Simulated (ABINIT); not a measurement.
# Run report: Al, optical-spectrum calculation (part 1 of 2)

Al (P6₃/mmc, 2 atoms in the cell), computed with Kohn-Sham DFT of a periodic cell, PBEsol, PseudoDojo NC SR PBEsol v0.4.1 standard, no spin polarisation (ABINIT 10.8.3).

The structure derives from a Materials Project entry.

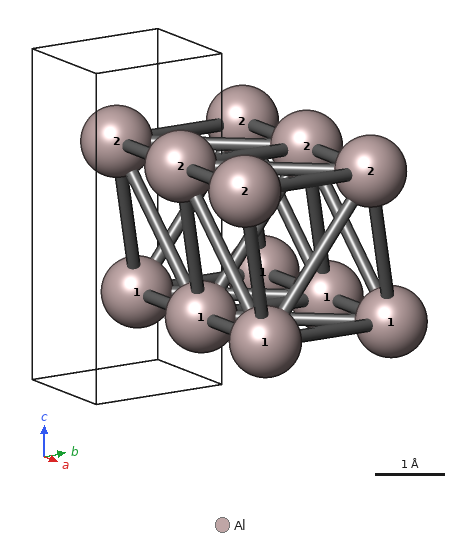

*The structure (ball-and-stick view of the cell of the calculation, repeated 3 × 2 × 1, seen slightly off an axis; atoms are numbered from 1 in the order of the input).*

Key numbers:

| quantity | value |
| --- | --- |
| outcome | converged |
| space group (tolerance 0.01 Å) | P6₃/mmc (194) |
| electrons treated | 6 |
| free energy | −126.1816 eV |
| Fermi energy of the self-consistent step | 7.620 eV |
| pressure | −1.60 GPa |
| largest force (length of the vector) | under 0.001 eV/Å |
| hardware | 1 thread of Arm Neoverse V2, 24 GiB of memory available, shared host |
| wall time | 54 s |
| peak memory | 0.68 GiB |

Notes:

Points of doubt noted for this run: cutoff too low for stress; no intraband term.

The input:
```
# Datasets
ndtset 3

# Pseudopotentials
pp_dirpath "./"
pseudos "Al.upf"

# Structure
acell 3*1.0
rprim
     5.3147703521     0.0000000000     0.0000000000
    -2.6573851759     4.6027261402     0.0000000000
     0.0000000000     0.0000000000     9.1970135896
ntypat 1
znucl 13
natom 2
typat 1 1
xred
            1/3            2/3            1/4
            2/3            1/3            3/4

# Plane-wave basis
ecut 16.0

# k points
ngkpt 18 18 10
nshiftk 1
shiftk 0.0 0.0 0.5
istwfk *1

# Exchange and correlation
ixc -116133

# Bands and occupations
occopt 7
tsmear 0.00367493

# SCF cycle
nstep 80

# Output
iomode 3
prteig 0
prtebands 0

# Dataset 1: ground state
nband1 7
tolvrs1 1.0e-12
prtden1 1
prtwf1 0
kptopt1 1

# Dataset 2: empty bands at fixed density
iscf2 -3
getden2 1
nband2 15
nbdbuf2 4
tolwfr2 1.0e-12
nstep2 120
prtden2 0
kptopt2 1

# Dataset 3: wave functions and velocity matrix elements in the full zone
optdriver3 8
wfk_task3 "wfk_optics_fullbz"
getwfk3 2
nband3 11
kptopt3 1
prtevk3 1
inclvkb3 2
```

File optic.abi:
```
&FILES
 ddkfile_1 = 'runo_DS3_1_EVK.nc',
 ddkfile_2 = 'runo_DS3_2_EVK.nc',
 ddkfile_3 = 'runo_DS3_3_EVK.nc',
 wfkfile = 'runo_DS3_WFK.nc'
/
&PARAMETERS
 broadening = 0.001837,
 domega = 0.002,
 maxomega = 0.8,
 scissor = 0.000000,
 tolerance = 0.002
/
&COMPUTATIONS
 num_lin_comp = 2,
 lin_comp = 11,33,
 num_nonlin_comp = 0
/
```

Run as:
```bash
abinit run.abi > log 2>&1
optic optic.abi > optic.log 2>&1
```

Log:
```
.Version 10.8.3 of ABINIT
 DATASET    1 : space group P6_3/m m c (#194); Bravais hP (primitive hexag.)
================================================================================
 Values of the parameters that define the memory need for DATASET  1.
     intxc =       0    ionmov =       0      iscf =       7    lmnmax =       6
     lnmax =       6     mgfft =      36  mpssoang =       3    mqgrid =    3001
     natom =       2  nloc_mem =       1    nspden =       1   nspinor =       1
    nsppol =       1      nsym =      24    n1xccc =    2501    ntypat =       1
    occopt =       7   xclevel =       2
       mpw =         707          nfft =       14400          nkpt =         185
================================================================================
================================================================================

 DATASET    2 : space group P6_3/m m c (#194); Bravais hP (primitive hexag.)
================================================================================
 Values of the parameters that define the memory need for DATASET  2.
     intxc =       0    ionmov =       0      iscf =      -3    lmnmax =       6
     lnmax =       6     mgfft =      36  mpssoang =       3    mqgrid =    3001
     natom =       2  nloc_mem =       1    nspden =       1   nspinor =       1
    nsppol =       1      nsym =      24    n1xccc =    2501    ntypat =       1
    occopt =       7   xclevel =       2
       mpw =         707          nfft =       14400          nkpt =         185
================================================================================
================================================================================

 DATASET    3 : space group P6_3/m m c (#194); Bravais hP (primitive hexag.)
================================================================================
 Values of the parameters that define the memory need for DATASET  3.
     intxc =       0    ionmov =       0      iscf =       7    lmnmax =       6
     lnmax =       6     mgfft =      36  mpssoang =       3    mqgrid =    3001
     natom =       2  nloc_mem =       1    nspden =       1   nspinor =       1
    nsppol =       1      nsym =      24    n1xccc =    2501    ntypat =       1
    occopt =       7   xclevel =       2
       mpw =         707          nfft =       14400          nkpt =         185
================================================================================
================================================================================

--------------------------------------------------------------------------------
------------- Echo of variables that govern the present computation ------------
--------------------------------------------------------------------------------
 -outvars: echo values of preprocessed input variables --------
            acell      1.0000000000E+00  1.0000000000E+00  1.0000000000E+00 Bohr
              amu      2.69815390E+01
             ecut      1.60000000E+01 Hartree
           getden1          0
           getden2          1
           getden3          0
           getwfk1          0
           getwfk2          0
           getwfk3          2
             iscf1          7
             iscf2         -3
             iscf3          7
              ixc     -116133
           jdtset        1    2    3
                       outvar_i_n : Printing only first  50 k-points.
         kptrlatt       18    0    0      0   18    0      0    0   10
          kptrlen      9.19701359E+01
            natom           2
            nband1          7
            nband2         15
            nband3         11
           nbdbuf1          0
           nbdbuf2          4
           nbdbuf3          0
           ndtset           3
            ngfft          20      20      36
             nkpt         185
            nstep1         80
            nstep2        120
            nstep3         80
             nsym          24
           ntypat           1
                       prtocc : prtvol=0, do not print more k-points.
                       prtocc : prtvol=0, do not print more k-points.
                       prtocc : prtvol=0, do not print more k-points.
           occopt           7
        optdriver1          0
        optdriver2          0
        optdriver3          8
           prtden1          1
           prtden2          0
           prtden3          1
        prtebands           0
           prteig           0
           prtevk1          0
           prtevk2          0
           prtevk3          1
            prtwf1          0
            prtwf2          1
            prtwf3          1
            rprim      5.3147703521E+00  0.0000000000E+00  0.0000000000E+00
                      -2.6573851759E+00  4.6027261402E+00  0.0000000000E+00
                       0.0000000000E+00  0.0000000000E+00  9.1970135896E+00
           shiftk      0.00000000E+00  0.00000000E+00  5.00000000E-01
          spgroup         194
           tolvrs1     1.00000000E-12
           tolvrs2     0.00000000E+00
           tolvrs3     0.00000000E+00
           tolwfr1     0.00000000E+00
           tolwfr2     1.00000000E-12
           tolwfr3     0.00000000E+00
           tsmear      3.67493000E-03 Hartree
            typat      1  1
         wfk_task1          0
         wfk_task2          0
         wfk_task3          7
                       outvars : Printing only first  50 k-points.
           xangst      5.2917830060E-11  1.6237718532E+00  1.2167124992E+00
                       1.4062276748E+00  8.1188592659E-01  3.6501374975E+00
            xcart      1.0000020599E-10  3.0684840935E+00  2.2992533974E+00
                       2.6573851761E+00  1.5342420467E+00  6.8977601922E+00
             xred      3.3333333333E-01  6.6666666667E-01  2.5000000000E-01
                       6.6666666667E-01  3.3333333333E-01  7.5000000000E-01
            znucl       13.00000

================================================================================

 chkinp: Checking input parameters for consistency, jdtset=   1.

 chkinp: Checking input parameters for consistency, jdtset=   2.

 chkinp: Checking input parameters for consistency, jdtset=   3.

================================================================================
== DATASET  1 ==================================================================

--- !DatasetInfo
iteration_state: {dtset: 1, }
dimensions: {natom: 2, nkpt: 185, mband: 7, nsppol: 1, nspinor: 1, nspden: 1, mpw: 707, }
cutoff_energies: {ecut:  16.0, pawecutdg:  -1.0, }
electrons: {nelect:   6.00000000E+00, charge:   0.00000000E+00, occopt:   7.00000000E+00, tsmear:   3.67493000E-03, }
meta: {optdriver: 0, ionmov: 0, optcell: 0, iscf: 7, paral_kgb: 0, }
...

 Real(R)+Recip(G) space primitive vectors, cartesian coordinates (Bohr,Bohr^-1):
 R(1)=  5.3147704  0.0000000  0.0000000  G(1)=  0.1881549  0.1086313  0.0000000
 R(2)= -2.6573852  4.6027261  0.0000000  G(2)=  0.0000000  0.2172625  0.0000000
 R(3)=  0.0000000  0.0000000  9.1970136  G(3)=  0.0000000  0.0000000  0.1087309
 Unit cell volume ucvol=  2.2498132E+02 bohr^3
 Angles (23,13,12)=  9.00000000E+01  9.00000000E+01  1.20000000E+02 degrees

 getcut: wavevector=  0.0000  0.0000  0.0000  ngfft=  20  20  36
         ecut(hartree)=     16.000   => boxcut(ratio)=   2.08988

--- Pseudopotential description ------------------------------------------------
- pspini: atom type   1  psp file is ./Al.upf
  13.00000   3.00000  180301                  znucl, zion, pspdat
12 -116133 2 -1 1876                          pspcod,pspxc,lmax,lloc,mmax
     nproj     2     2     2

   8.22111415E+00                                ecore*ucvol(ha*bohr**3)
--------------------------------------------------------------------------------

================================================================================

--- !BeginCycle
iteration_state: {dtset: 1, }
solver: {iscf: 7, nstep: 80, nline: 4, wfoptalg: 0, }
tolerances: {tolvrs: 1.00E-12, }
...

     iter   Etot(hartree)      deltaE(h)  residm     vres2
 ETOT  1  -4.6352391070437    -4.635E+00 2.265E-02 9.855E-01
 ETOT  2  -4.6370765807774    -1.837E-03 2.052E-02 5.390E-02
 ETOT  3  -4.6370886934955    -1.211E-05 2.274E-03 1.193E-04
 ETOT  4  -4.6370887230901    -2.959E-08 1.345E-03 9.899E-07
 ETOT  5  -4.6370887233753    -2.853E-10 7.146E-04 8.278E-09
 ETOT  6  -4.6370887233773    -1.986E-12 3.642E-04 5.934E-11
 ETOT  7  -4.6370887233773     8.882E-16 2.743E-04 7.104E-14

 At SCF step    7       vres2   =  7.10E-14 < tolvrs=  1.00E-12 =>converged.

 Cartesian components of stress tensor (hartree/bohr^3)
  sigma(1 1)=  1.21711420E-05  sigma(3 2)=  0.00000000E+00
  sigma(2 2)=  1.21711420E-05  sigma(3 1)=  0.00000000E+00
  sigma(3 3)=  1.38591887E-04  sigma(2 1)= -5.68983455E-15
```
